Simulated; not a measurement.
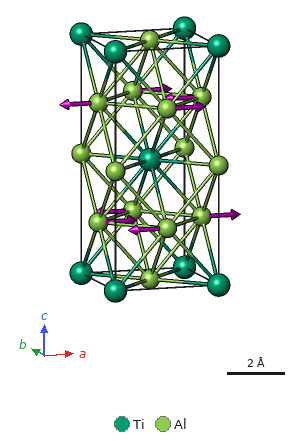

One vibrational mode of crystalline TiAl3 at the zone centre. The purple arrows give the relative displacements of the atoms. The picture is a ball-and-stick view of the conventional cell (2 times the calculation's cell), seen slightly off an axis. Lengths and directions refer to the drawn axes.

Theory: DFT PBE, scalar-relativistic, plane waves, PAW. (plane-wave cutoff 420 eV; k-point mesh 18 × 18 × 18; occupations fermi dirac; smearing width 0.15 eV; no spin polarisation)

The frequencies depend somewhat on the k-mesh and the smearing.

> Describe the mode and give its frequency.

This is the E_g mode (doubly degenerate; one member of the set is drawn) at 330 cm⁻¹, optical level 5 of 6, counted from below, Raman-active by symmetry. The Ti and Al (2b) atoms stay at rest; all motion is along a; atoms of one kind move against one another, with no net shift of their sublattice.

Cost: the PBE phonon run behind this took 17 min of wall time on one thread of Intel Xeon at 2.7 GHz, with a peak memory of 2.3 GiB. The host was shared, so the time is rough. The program was a development build.
